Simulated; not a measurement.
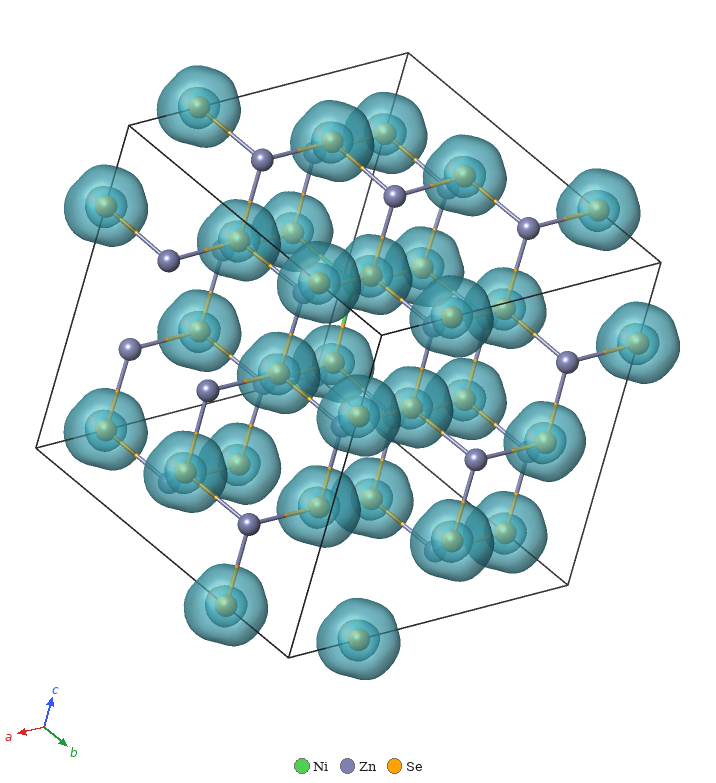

Zn15NiSe16 (cell charge −1, with a compensating background) (cell with a defect). Isosurface of the ELF at 0.7 (cyan), seen at an oblique angle. Only the valence region is drawn (cores and ρ < 0.01 e/Å³ removed). Sticks mark near contacts.

Spin-polarised.

All numbers below come from DFT PBE, scalar-relativistic, plane waves, PAW.

What do the ELF domains correspond to?

The surface consists of 16 regions wrapped around Se (the valence shell of each), counted in one cell of 32 atoms. Regions shared between cells count once. Profiles from the grid: Ni–Se (2.39 Å): the ELF is about 0.45 at the midpoint. Zn–Se (2.46 Å): the ELF is about 0.60 at the midpoint.

How are the moments arranged in this solution?

A single local moment; site moments Ni: +0.8 μB in one cell of 32 atoms.

Time and hardware: the PBE relaxation behind this (32 atoms in its input) took 7.9 min on 4 threads of AMD EPYC 9R45 (Zen 5), with a peak memory of 4.5 GiB. The host was shared, so the time is rough. The program was a development build.
